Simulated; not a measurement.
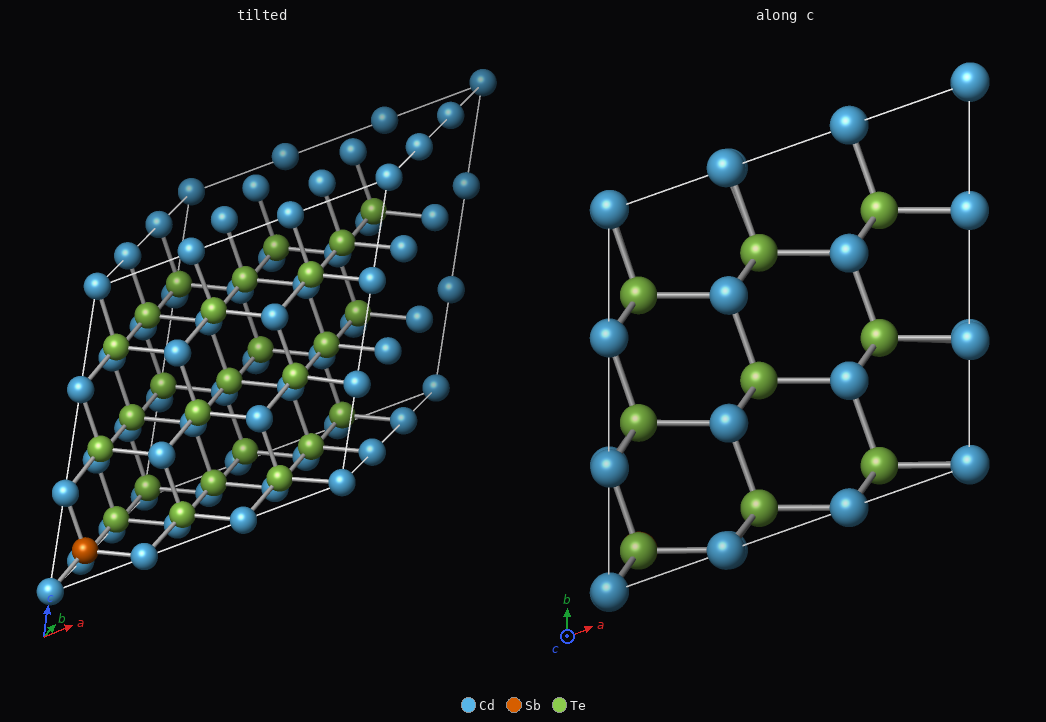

An orthographic ball-and-stick view of the structure, slightly off an axis and along the c axis. The edges of the simulation cell are marked. Cell: a = 13.598 Å, b = 13.598 Å, c = 13.598 Å, α = 60.00°, β = 60.00°, γ = 60.00°.

State composition, symmetry and coordination.

- This is Cd27SbTe26.
- Its lattice is face-centred cubic, its space group F-43m (No. 216).
- Content of the cell: 27 Cd, 1 Sb, 26 Te (Z = 1).
- Sb bonds to four Cd in a tetrahedral arrangement at about 2.7 Å. Te is linked to four Cd in a tetrahedral arrangement at about 2.8 Å.
- Numbers of contacts at bonding distance: Cd 4.
- The bonds build a three-dimensional framework.

Provenance: a structure as deposited in the Crystallography Open Database, repeated into a supercell with a point defect put in. The atoms were relaxed in a fixed cell with the program, DFT, PBE, plane-wave PAW, scalar-relativistic.

At this level of theory the cell isn't at rest (compressed, at 4 GPa), so its distances can differ from those at equilibrium, the more so the softer the solid.

Timing: a run of the calculation behind this (54 atoms in its input) took 4.7 min (wall time) on 4 threads of Arm Neoverse V2, with a peak memory of 6.3 GiB. Command: `dft run input.yaml --threads 4 --pin off --max-ram 10240MiB --backend cpu --events-out ev --progress --plain --runs-dir out`. The host was shared with other jobs. The program was a development build.
